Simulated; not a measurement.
GaP

The calculation's input:

```
crystal:
  lattice:
    - [3.9170658349, 0.0, 0.0]
    - [-1.9585329174, 3.3922785213, 0.0]
    - [0.0, 0.0, 6.457139415]
  atoms:
    - { symbol: Ga, position: [0.3333333333, 0.6666666667, 5.449e-05] }
    - { symbol: Ga, position: [0.6666666667, 0.3333333333, 0.50005449] }
    - { symbol: P, position: [0.3333333333, 0.6666666667, 0.37394551] }
    - { symbol: P, position: [0.6666666667, 0.3333333333, 0.87394551] }
hamiltonian:
  xc: { exchange: slater, correlation: vwn5 }
  pseudopotentials: { kind: paw }
kpoints:
  mp_grid: { grid: [8, 8, 4] }
scf:
  occupations: { method: fermi_dirac, width: 0.05 }
output:
  forces: true
  stress: true
  eigenvalues: true
  write_density: true
  write_potential: true
  elf: true
  volumetric_format: npy
```

Command:

```sh
dft run input.yaml --threads 2 --pin off --max-ram 5120MiB --backend cpu --events-out ev --progress --plain --runs-dir out
```

Below, planes, directions and counts refer to the conventional cell (a = 3.92 Å, b = 3.92 Å, c = 6.46 Å, α = 90.00°, β = 90.00°, γ = 120.00°).

Space group P6₃mc; a structure from a database of computed crystals, not necessarily the ambient phase; computed pressure about −7 GPa in this cell.

Level of theory: Kohn-Sham DFT of a periodic cell, SVWN5, built-in PAW.

**What will maps of the valence pseudo-density and electron localisation function show?**

Ga–P (2.41 Å): ρ at the midpoint is about 0.49 e/Å³; the ELF peaks at about 0.95 in the valence shell of P, 0.8 Å from its nucleus, and is about 0.75 at the midpoint.

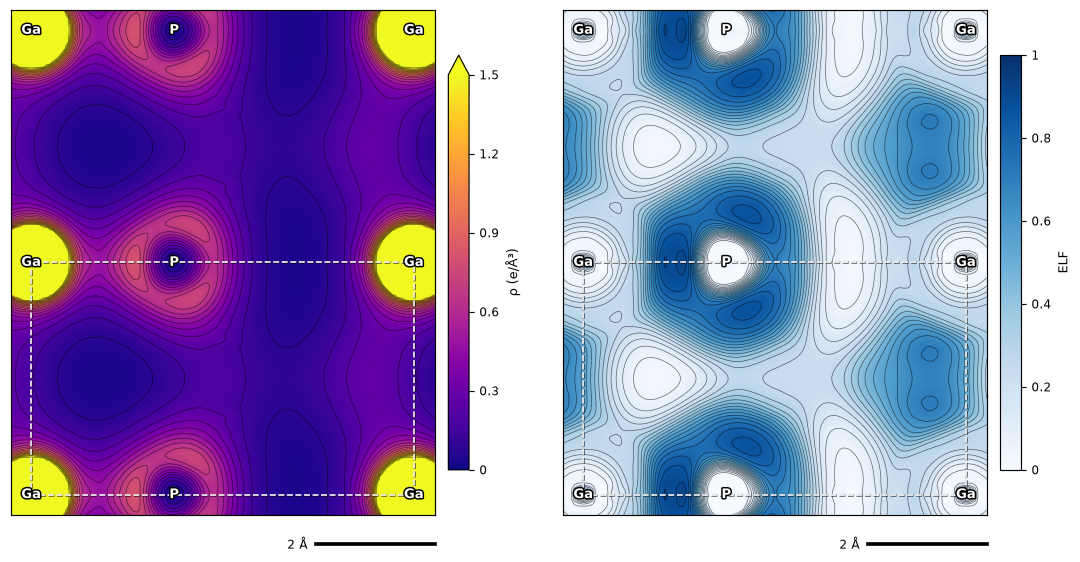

Computed valence pseudo-density and electron localisation function on the (11̄0) plane of the conventional cell, in this order. 

Core electrons are frozen (PAW), and the valence fields are smoothed inside the atomic spheres.

The SVWN5 single point behind this (4 atoms in its input) took 1.1 s on 2 threads of AMD EPYC 9B45 (Zen 5), with a peak memory of 0.38 GiB. The host was shared, so the time is rough. The program was a development build.
